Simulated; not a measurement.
**SnO2: 8 runs along one coordinate**

System: SnO2 (Pm, 6 atoms in the cell).
Method: DFT r2SCAN, scalar-relativistic, plane waves, PAW, no spin polarisation.

The 8 runs differ only in the geometry, by a shift of atoms along one path in a fixed cell. The shift s is measured from run 5: O5 moves along the Cartesian direction (−0.74, 0.67, 0.00), and Sn1, Sn2, O3, O4 and O6 with it in fixed proportion. The structure derives from a Materials Project entry.

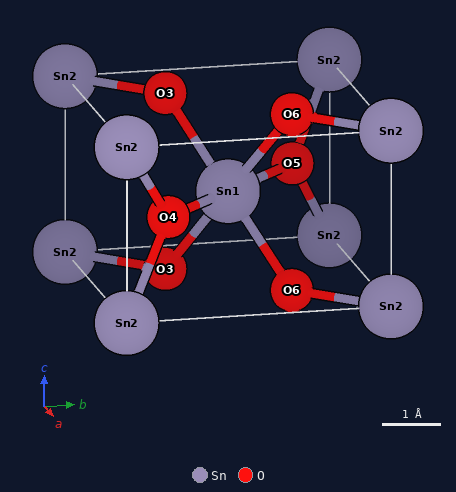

Figure 1. The structure of run 5 (ball-and-stick view of the cell of the calculation, seen slightly off an axis; atoms are numbered from 1 in the order of the input). An atom can appear more than once, as a periodic image.

**Input of run 5**
```yaml
crystal:
  lattice:
    - [4.7598181121, 0.0, 0.0]
    - [0.0, 4.7600576133, 0.0]
    - [0.0, 0.0, 3.2007107582]
  atoms:
    - { symbol: Sn, position: [0.5005546917, 0.4987885633, 0.5] }
    - { symbol: Sn, position: [0.0012199323, -0.0016286515, 0.0] }
    - { symbol: O, position: [0.3109940654, 0.3059582263, 0.0] }
    - { symbol: O, position: [0.7941469368, 0.2045782721, 0.5] }
    - { symbol: O, position: [0.1824222226, 0.8164947247, 0.5] }
    - { symbol: O, position: [0.6992693512, 0.6940417737, 0.0] }
basis:
  ecutwfc: 500
kpoints:
  mp_grid: { grid: [6, 6, 8] }
hamiltonian:
  xc: r2scan
scf:
  occupations: { method: gaussian, width: 0.05 }
output:
  forces: true
  stress: true
  eigenvalues: true
```

Command:
```bash
dft run input.yaml --threads 2 --pin off --max-ram 5120MiB --backend cpu --events-out ev --progress --plain --runs-dir out
```

Run 4 differs from it as follows:
```diff
-    - { symbol: Sn, position: [0.5005546917, 0.4987885633, 0.5] }
-    - { symbol: Sn, position: [0.0012199323, -0.0016286515, 0.0] }
-    - { symbol: O, position: [0.3109940654, 0.3059582263, 0.0] }
-    - { symbol: O, position: [0.7941469368, 0.2045782721, 0.5] }
-    - { symbol: O, position: [0.1824222226, 0.8164947247, 0.5] }
-    - { symbol: O, position: [0.6992693512, 0.6940417737, 0.0] }
+    - { symbol: Sn, position: [0.5003697945, 0.4991923755, 0.5] }
+    - { symbol: Sn, position: [0.0008132882, -0.0010857677, 0.0] }
+    - { symbol: O, position: [0.309283496, 0.3059582263, 0.0] }
+    - { symbol: O, position: [0.7980520769, 0.201066106, 0.5] }
+    - { symbol: O, position: [0.1863273627, 0.8129825586, 0.5] }
+    - { symbol: O, position: [0.6975587818, 0.6940417737, 0.0] }
```

**Results, with one run withheld**

```tsv
run	shift s of O5 (Å)	free energy per atom, from the lowest run given (meV)	pressure (GPa)	gap on the mesh (eV)	force along the path (eV/Å)
1	−0.2750	173.86	7.85	1.71	11.151
2	−0.1750	39.78	1.93	1.75	5.155
3	−0.0500	0.00	0.12	1.77	−1.257
4	−0.0250	?	?	?	?
5	0.0000	21.09	1.09	1.76	−3.822
6	0.0500	64.13	3.02	1.74	−6.540
7	0.0750	94.37	4.37	1.73	−7.991
8	0.1000	130.83	5.98	1.72	−9.522
```

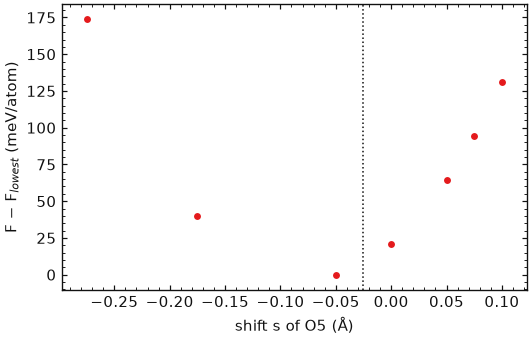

Figure 2. Free energy per atom of the runs given; the dotted line marks run 4.

Fit the runs given and predict run 4.

A cubic polynomial in the coordinate, fitted to the 7 runs given, misses them by at most 0.90 meV per atom. With x = s + 0.0393, it reads F = 1.9722 + 315.63 x + 4373.7 x² − 241.55 x³ (meV per atom). At run 4 it gives 7.38 meV per atom, and the run itself gives 7.88. The slope of the fit gives a force −dF/ds of −2.643 eV/Å along the path (summed over the atoms that move), and the printed forces give −2.527 eV/Å. The fit has its minimum at s = −0.0753 Å. The fit misses that run by 0.50 meV per atom. The gap on the mesh lies between 1.71 eV (run 1) and 1.77 eV (run 3); run 4 has 1.76 eV. These are gaps of this functional on this mesh, which can miss the band edges; they aren't the measured gap.

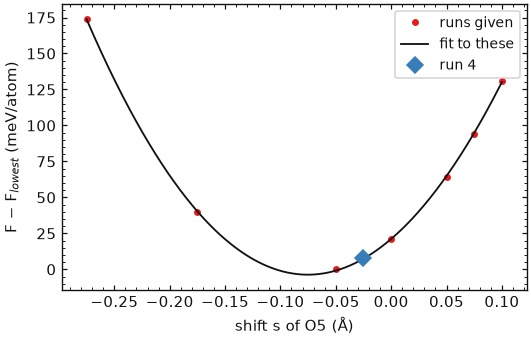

Figure 3. The fit and the withheld run.

**Output, shortened to warnings, some set-up lines, iterations and results (run 4)**
```
Basis set: ecut = 500 eV, 1867 PW (Γ), exchange–correlation on 144×144×96 points (64 copies of the dense FFT grid, shifted against one another)
Symmetry: 2 space group operations
k-points: 100 of 288 (time reversal used)
Initial density: superposition of atomic densities (neutral atoms: chi_scale 0, normalization atom), corrected by the library's trained network
[...]
SCF iter   1: F=—  HF=-14352.261432 eV  |F-HF|=—  |Δ(HF+E_count)|=         —  Δρ=1.03e-2  dr2=5.62e-2  dr2_τ=2.71e-1  ethr=1.77e-3  ⟨swp⟩=6.0  Hψ=13945  notcnv=0  defer=18
SCF iter   2: F=—  HF=-14352.365846 eV  |F-HF|=—  |Δ(HF+E_count)|=   1.04e-1  Δρ=6.12e-3  dr2=1.49e-2  dr2_τ=1.00e-3  ethr=1.08e-4  ⟨swp⟩=2.0  Hψ=6020  notcnv=0  defer=181
SCF iter   3: F=—  HF=-14352.364903 eV  |F-HF|=—  |Δ(HF+E_count)|=   9.43e-4  Δρ=8.57e-4  dr2=4.92e-4  dr2_τ=1.04e-4  ethr=2.87e-5  ⟨swp⟩=1.0  Hψ=3019  notcnv=0  defer=81
SCF iter   4: F=—  HF=-14352.364984 eV  |F-HF|=—  |Δ(HF+E_count)|=   8.14e-5  Δρ=3.21e-4  dr2=5.38e-5  dr2_τ=7.03e-6  ethr=9.46e-7  ⟨swp⟩=2.2  Hψ=4568  notcnv=0  defer=81
SCF iter   5: F=—  HF=-14352.364987 eV  |F-HF|=—  |Δ(HF+E_count)|=   3.36e-6  Δρ=1.23e-4  dr2=1.01e-5  dr2_τ=1.27e-6  ethr=1.04e-7  ⟨swp⟩=2.0  Hψ=4455  notcnv=0  defer=81
SCF iter   6: F=—  HF=-14352.364987 eV  |F-HF|=—  |Δ(HF+E_count)|=   3.65e-7  Δρ=4.79e-5  dr2=1.82e-6  dr2_τ=9.37e-8  ethr=1.95e-8  ⟨swp⟩=2.0  Hψ=4089  notcnv=0  defer=81
SCF iter   7: F=-14352.364987 eV  HF=-14352.364987 eV  |F-HF|=1.06e-8  |Δ(HF+E_count)|=   3.81e-7  Δρ=8.98e-6  dr2=5.91e-8  dr2_τ=6.67e-9  ethr=1.92e-10  ⟨swp⟩=8.1  Hψ=15603  …
SCF 1 converged in 7 iterations: F = -14352.364987 eV  dr2 = 5.91e-8
SCF converged after 7 iterations
Free energy (F): -14352.364987 eV
Harris-Foulkes:  -14352.364987 eV  (|F-HF|=1.06e-8)
Internal energy: -14352.364987 eV  (E = F + TS)
E sigma→0 (E₀):  -14352.364987 eV
Fermi energy:    9.767699 eV
--- Per-component energies (eV) ---
  E_band       = -164.959584
  E_kinetic    = 1085.951629
  E_local      = -2888.709834  (includes V_loc(G=0)·N_el)
  E_nonlocal   = 131.589908
  E_hartree    = 1503.574796
  E_xc         = -1035.859712
  E_vxc        = -622.745077  (∫ρ·V_xc dr)
  E_paw        = -8986.320618  (= ΣΔE_a)
  E_vpaw       = -917.505785  (= ΣTr[D̂ρ^β])
  E_aug_tail   = 0.003961  (compensation charges beyond the density's cutoff)
  E_vtau       = 39.300719  (kinetic-family band-sum trace: ∫τ·v_τ [+ j·A + Jᵃ·Aᵃ] dr)
  E_ewald      = -4163.937993
  E_core_change = 1.342876  (= ΣΔE_core)
  E_smearing   = -0.000000  (= −TS)
  E_closure    = -0.000000  (closes the sum)
  Σ components = -14352.364987   (vs F -14352.364987, Δ=0.00e0)
--- Forces (eV/Å), atoms counted from 1 ---
  atom   1  Sn    -0.28581076     0.61079746     0.00000000
  atom   2  Sn    -0.60324286     0.80521137     0.00000000
  atom   3  O     -0.34848026    -0.00283579     0.00000000
  atom   4  O      0.82766852    -0.75203828     0.00000000
  atom   5  O      0.74619930    -0.66409423     0.00000000
  atom   6  O     -0.33630583     0.00291416     0.00000000
  max |Σ_I F_I| component: 4.53e-5 eV/Å
--- Stress (GPa, compression-positive) ---
        0.453784      -0.365964       0.000000
       -0.365964       0.454049       0.000000
        0.000000       0.000000       0.544736
  P = ⅓ Tr σ = 0.4842 GPa (4.842 kbar)
```

Run times: 8 timed runs behind this (r2SCAN single point; inputs of 6 atoms) needed 37 to 40 s of wall time each (median 39 s), on 2 threads of Intel Xeon at 2.5 GHz (Skylake/Cascade Lake). The hosts were shared, so the times are rough. The program was a development build.
